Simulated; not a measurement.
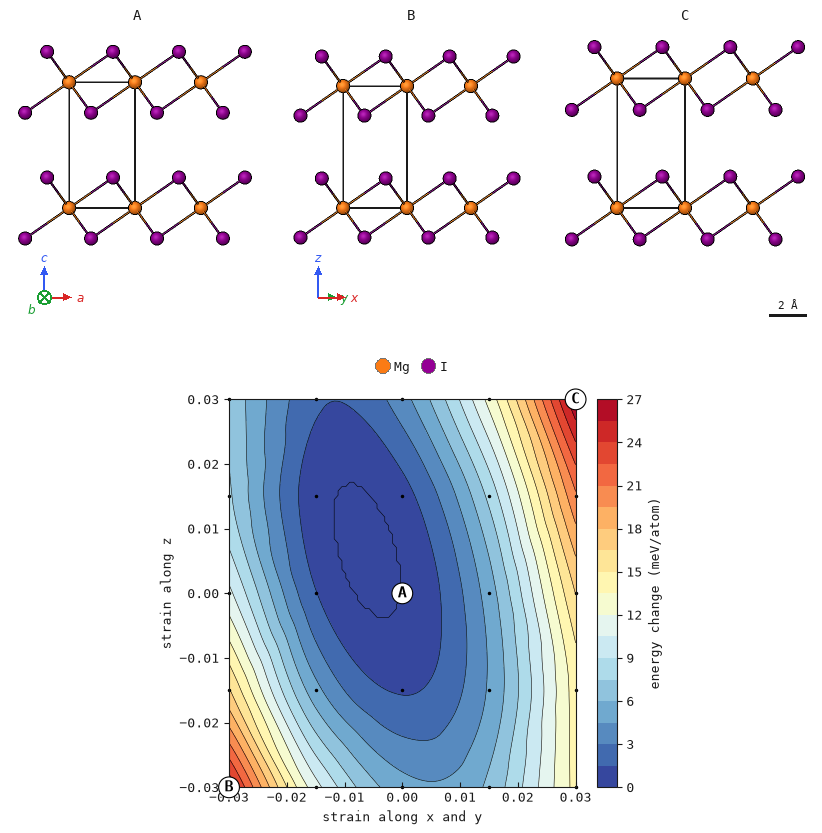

Energy scan for a crystal of MgI2 (P-3m1), in which the cell is strained equally along x and y and separately along z, with the atoms kept at their fractional coordinates. x, y and z are the Cartesian axes of the input. The map is interpolated between the computed points (dots). The lettered frames are marked on it. A ball-and-stick model of the cell of the calculation, repeated 2 × 2 × 1 with one cell outlined, seen along the b axis.

Computed with DFT PBEsol, scalar-relativistic, plane waves, PAW. Set-up: plane-wave cutoff 420 eV; k-point mesh 6 × 6 × 4; occupations gaussian; smearing width 0.05 eV; no spin polarisation. Energies (free energies at the smearing named) are counted from the cell as listed in its source, which wasn't relaxed.

**Where is the lowest point of the map, and what else does it tell?**

In pairs of (strain along x and y; strain along z): the lowest computed point lies at (0.000, 0.000) (0.0 meV/atom), the highest at (0.030, 0.030) (26.8 meV/atom). The valley is tilted: raising the in-plane strain is made harder by raising the strain along z. Over the ranges scanned the energy rises more along the first axis, the in-plane strain. The pressure runs from −2.3 GPa at (0.030, 0.030) to 3.2 GPa at (−0.030, −0.030). The frames lie at A (0.000, 0.000): 0.0 meV/atom, B (−0.030, −0.030): 25.2 meV/atom, C (0.030, 0.030): 26.8 meV/atom.

The computed points:

Rows: strain along x and y; columns: strain along z; values in meV/atom.

```
        −0.030  −0.015  0.000  0.015  0.030
−0.030    25.2    16.7   10.9    7.8    7.1
−0.015    11.1     5.1    1.6    0.6    1.8
 0.000     5.1     1.4    0.0    0.9    3.9
 0.015     6.4     4.7    5.2    7.9   12.5
 0.030    14.0    14.2   16.5   20.8   26.8
```

Limits of the set-up: without a dispersion correction the spacing of layers or molecules that only dispersion holds together is unreliable.

Timing: 25 of the runs behind this (PBEsol single point; inputs of 3 atoms) took 3.1 to 4.5 s of wall time each (median 3.7 s), on one thread of Arm Neoverse V1 or Arm Neoverse V2. Launch command: `dft run input.yaml --threads 1 --pin off --max-ram 2560MiB --backend cpu --events-out ev --progress --plain --runs-dir out`. The hosts were shared, and the program was a development build.
